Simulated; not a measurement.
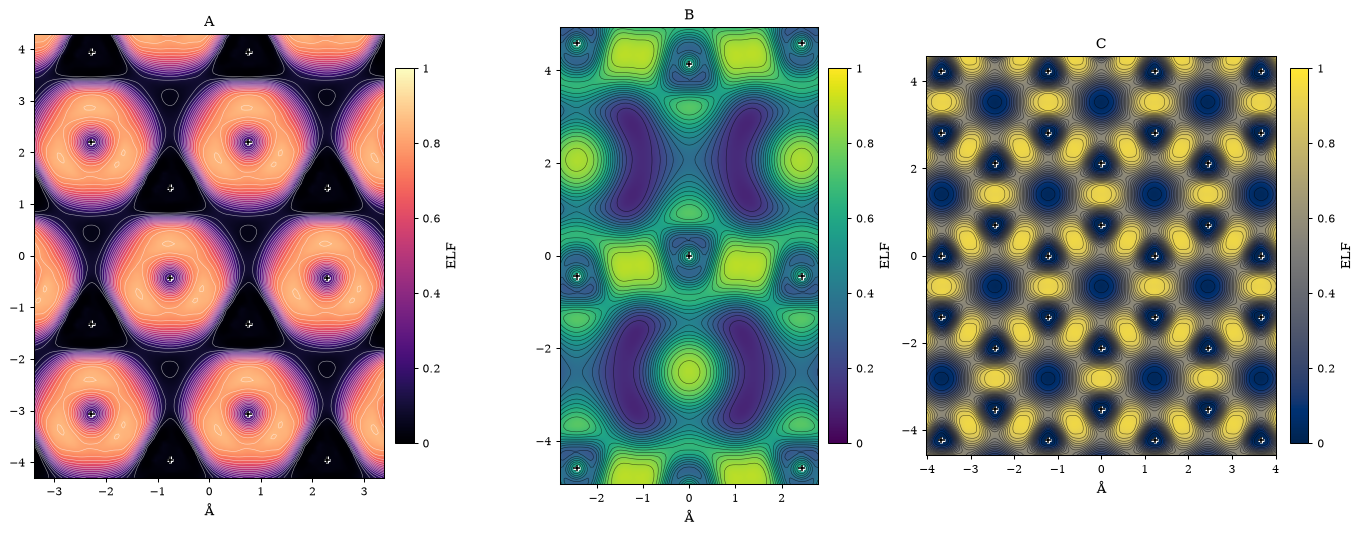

The ELF of 3 systems, each on a plane through atoms (crosses mark nuclei in the plane).

Computed with DFT LDA, scalar-relativistic, plane waves, PAW.

System 1: Al2O3, the (001) plane of the conventional cell. Space group R3m; a structure from a database of computed crystals, not necessarily the ambient phase; changed on purpose from its base cell (volume × 1.06, shape and atoms relaxed); computed pressure about −12 GPa in this cell.

```cif
data_structure
_symmetry_space_group_name_H-M 'P 1'
_symmetry_Int_Tables_number 1
_cell_length_a 3.0405
_cell_length_b 3.0405
_cell_length_c 17.5631
_cell_angle_alpha 90.000
_cell_angle_beta 90.000
_cell_angle_gamma 120.000
_cell_volume 140.61
loop_
_atom_site_label
_atom_site_type_symbol
_atom_site_fract_x
_atom_site_fract_y
_atom_site_fract_z
_atom_site_occupancy
Al1 Al 0.66667 0.33333 0.14039 1
Al2 Al 0.33333 0.66667 0.47372 1
Al3 Al 0.00000 0.00000 0.80705 1
Al4 Al 0.00000 0.00000 0.30695 1
Al5 Al 0.66667 0.33333 0.64028 1
Al6 Al 0.33333 0.66667 0.97361 1
O1 O 0.66667 0.33333 0.30515 1
O2 O 0.33333 0.66667 0.63849 1
O3 O 0.00000 0.00000 0.97182 1
O4 O 0.33333 0.66667 0.08466 1
O5 O 0.00000 0.00000 0.41799 1
O6 O 0.66667 0.33333 0.75133 1
O7 O 0.00000 0.00000 0.19319 1
O8 O 0.66667 0.33333 0.52652 1
O9 O 0.33333 0.66667 0.85985 1
```

System 2: C, the (001) plane of the calculation cell. Space group C2/m; a cell that goes back to a database of computed crystals (as listed there, or changed since), not necessarily the ambient phase.

```yaml
crystal:
  lattice:
    - [2.44555, 0.00000, 0.00000]
    - [0.00000, 4.23347, 0.00000]
    - [0.20206, 0.00000, 6.73532]
  atoms:
    - { symbol: C, position: [0.50000, 0.66669, 0.50000] }
    - { symbol: C, position: [0.00000, 0.83331, 0.50000] }
    - { symbol: C, position: [0.50000, 0.16669, 0.00000] }
    - { symbol: C, position: [0.00000, 0.33331, 0.00000] }
    - { symbol: C, position: [0.00000, 0.66669, 0.00000] }
    - { symbol: C, position: [0.50000, 0.83331, 0.00000] }
    - { symbol: C, position: [0.00000, 0.16669, 0.50000] }
    - { symbol: C, position: [0.50000, 0.33331, 0.50000] }
```

System 3: Si, the (010) plane of the conventional cell. Space group Fmmm; a cell that goes back to a database of computed crystals (as listed there, or changed since), not necessarily the ambient phase.

```
Si
1.0
     4.86402    0.00000    0.00000
     0.00000    5.29471    0.00000
     0.00000    0.00000    9.17718
Si
16
Direct
  0.50000 0.22972 0.00000
  0.00000 0.72972 0.00000
  0.00000 0.22972 0.50000
  0.50000 0.72972 0.50000
  0.00000 0.27028 0.00000
  0.50000 0.77028 0.00000
  0.50000 0.27028 0.50000
  0.00000 0.77028 0.50000
  0.50000 0.00000 0.27443
  0.00000 0.50000 0.27443
  0.00000 0.00000 0.77443
  0.50000 0.50000 0.77443
  0.00000 0.00000 0.22557
  0.50000 0.50000 0.22557
  0.50000 0.00000 0.72557
  0.00000 0.50000 0.72557
```

### Match each panel to its system.

Panel A is system 1, Al2O3: the plane holds Al and O. Al–O (1.76 Å): the ELF peaks at about 0.85 in the valence shell of O, 0.7 Å from its nucleus, and is about 0.85 at the midpoint. Panel B is system 3, Si: the plane holds Si. Si–Si (2.47 Å): the ELF peaks at about 0.90 between the atoms. Panel C is system 2, C: the plane holds C. C–C (1.41 Å): the ELF peaks at about 0.95 between the atoms.

Wall time of the runs: LDA relaxation (8 atoms), 34 s; LDA cell relaxation (4 atoms), 86 s; LDA fixed-volume relaxation (5 atoms), 1.9 min. They ran on one thread of Intel Xeon Platinum 8259CL (Skylake/Cascade Lake). Launch command: `dft run input.yaml --threads 1 --pin off --max-ram 2560MiB --backend cpu --events-out ev --progress --plain --runs-dir out`. Each time covers all that its run computed. The hosts were shared, and the program was a development build.
